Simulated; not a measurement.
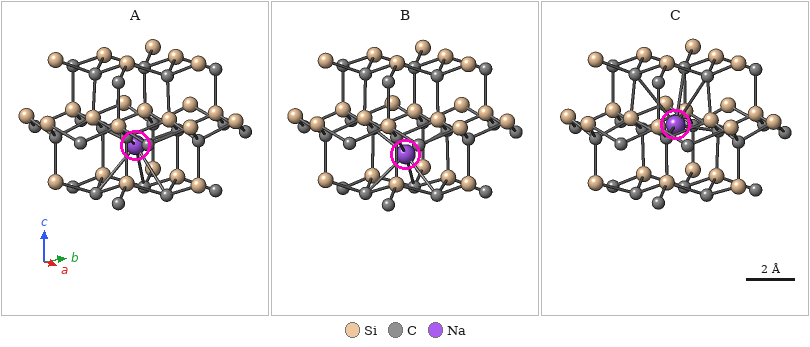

3 geometries from a converged minimum-energy path of a defect cell of composition NaSi$_{16}$C$_{16}$ (cell charge +1) (33 atoms in the cell), shuffled. Style: ball-and-stick. Shown: the atoms within 4.9 Å of the middle of the path, slightly off an axis. The moving atom is ringed, with any periodic copies. Bonds to atoms that aren't drawn are left out.

Computed with DFT PBE, scalar-relativistic, plane waves, PAW. Settings: plane-wave cutoff 420 eV; k-point mesh 2 × 2 × 2; Gaussian smearing 0.02 eV; 5 movable images; climbing image.

Which of them lies highest in energy?

C. In order along the path, whose images run from 0 to 6: C (image 3, +4.20 eV), A (image 5, +0.96 eV), B (image 6, 0.00 eV). The Na atom travels furthest, 2.54 Å from end to end, along −c, on a straight line. At the highest image its nearest neighbour (C) is 1.93 Å away, against 2.07 Å at the start, and the surrounding atoms stand up to 0.15 Å off the mean of their end positions.

Limits of the set-up: the periodic images lie only 6.2 Å apart, so the values are limited by the cell's size; the cell is charged, on a uniform background, and energies carry no finite-size correction.

The run took 2.8 min on 4 threads of Arm Neoverse V1, with other jobs on the host, peak memory 2.1 GiB.
